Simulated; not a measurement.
A periodic structure is given below.

```
Si O
1.0
     4.18541    0.00000    0.00000
     0.00000    4.18541    0.00000
     0.00000    0.00000    2.66874
Si O
2 4
Direct
  0.50000 0.50000 0.50000
  0.00000 0.00000 0.00000
  0.69388 0.69388 0.00000
  0.19388 0.80612 0.50000
  0.30612 0.30612 0.00000
  0.80612 0.19388 0.50000
```

> Before looking at a picture, describe the arrangement of atoms.

Composition: SiO₂. It takes space group P4_2/mnm (No. 136) on a primitive tetragonal lattice. The prototype is rutile. In the cell are 2 Si, 4 O, which makes 2 formula units. Around each Si lie six O in a distorted octahedral arrangement at 1.76 to 1.81 Å. O is linked to three Si at 1.76 to 1.81 Å. The bonds build a three-dimensional framework.

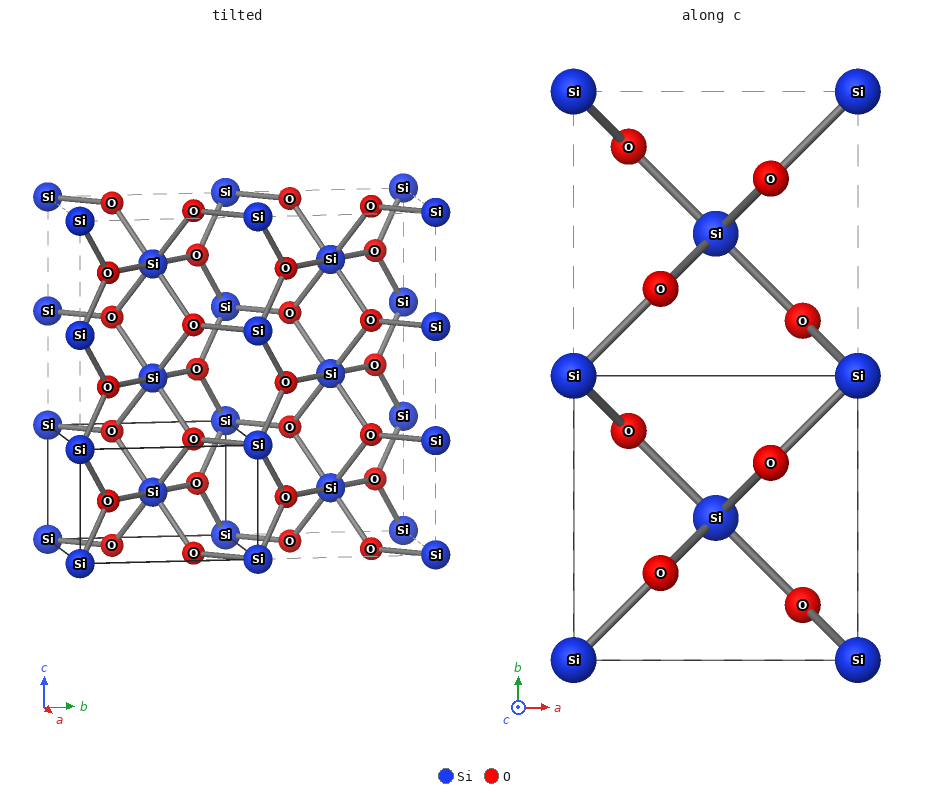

Ball-and-stick representation of a periodic structure, projected slightly off an axis and along the c axis. The structure is repeated 1×2×3 times; solid lines mark one conventional unit cell.

Origin of the cell: a structure listed in the Materials Project. The cell was then strained or its atoms displaced on purpose. The atoms were relaxed in a fixed cell with DFT r2SCAN, scalar-relativistic, plane waves, PAW.

Time and hardware: the r2SCAN relaxation behind this (6 atoms in its input) took 1.7 min of wall time on 2 threads of virtual AMD Turin (Zen 5), with a peak memory of 0.61 GiB. Launch command: `dft run input.yaml --threads 2 --pin off --max-ram 5120MiB --backend cpu --events-out ev --progress --plain --runs-dir out`. The host was shared, and the program was a development build.
